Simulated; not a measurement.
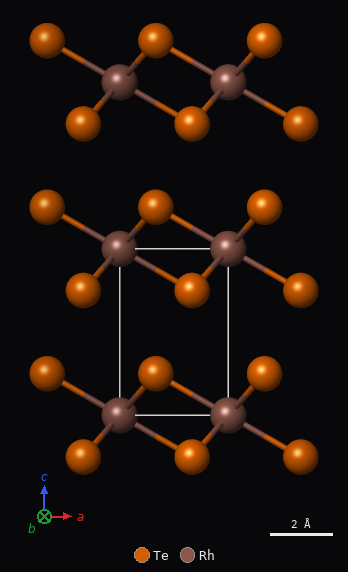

Starting structure of crystalline Te2Rh (set up in P-3m1). A ball-and-stick model of the cell of the calculation, repeated 1 × 1 × 2 with one cell outlined, seen along the b axis.

The run lets the atoms move in a fixed cell, from this start: strain = 0.04. The cell is held at a strain of 4.0 % (one member of a series).

Theory: Kohn-Sham DFT of a periodic cell, PBE, built-in PAW.

Input
```yaml
crystal:
  lattice:
    - [4.0768, 0.0, 0.0]
    - [-2.0384, 3.5306123661, 0.0]
    - [0.0, 0.0, 5.41]
  atoms:
    - { symbol: Te, position: [0.6666666667, 0.3333333333, 0.75] }
    - { symbol: Te, position: [0.3333333333, 0.6666666667, 0.25] }
    - { symbol: Rh, position: [0.0, 0.0, 0.0] }
hamiltonian:
  xc: pbe
  pseudopotentials: { kind: paw }
kpoints:
  mp_grid: { grid: [8, 8, 5] }
scf:
  occupations: { method: fermi_dirac, width: 0.05 }
output:
  forces: true
  stress: true
  eigenvalues: true
relax:
  f_tol: 0.01
  max_steps: 40
```

Command:
```bash
dft run input.yaml --threads 2 --pin off --max-ram 5632MiB --backend cpu --events-out ev --progress --plain --runs-dir out
```

Question: Predict the outcome.

Answer: The largest moves, 0.050 Å, are those of Te atoms. Rh stays in place. The cell doesn't change. Near-neighbour distances that change, for instance: Rh–Te 2.715 → 2.690 Å. The space group stays P-3m1 (No. 164). After 2 accepted moves (3 points after the start) the energy has fallen by 17.9 meV per cell of the calculation. Largest force component: 0.36 eV/Å at the start, 0.0021 eV/Å at the end. The line search rejected the trial step at point 1 of the run. At step 1 the optimiser overshot: the energy rose above the start, and later steps came back. The run took 10 s on 2 threads of Arm Neoverse V1 (shared host), peak memory 0.41 GiB.

Step by step:

| step | E − E(0), meV/atom | largest force component, eV/Å | note |
| --- | --- | --- | --- |
| 0 | 0.00 | 0.3553 |  |
| 1 | 18.13 | 0.8020 | rejected |
| 2 | -5.92 | 0.0306 |  |
| 3 | -5.96 | 0.0021 |  |

Limits of the set-up: layers or molecules are held without a dispersion correction, so their spacing is unreliable.
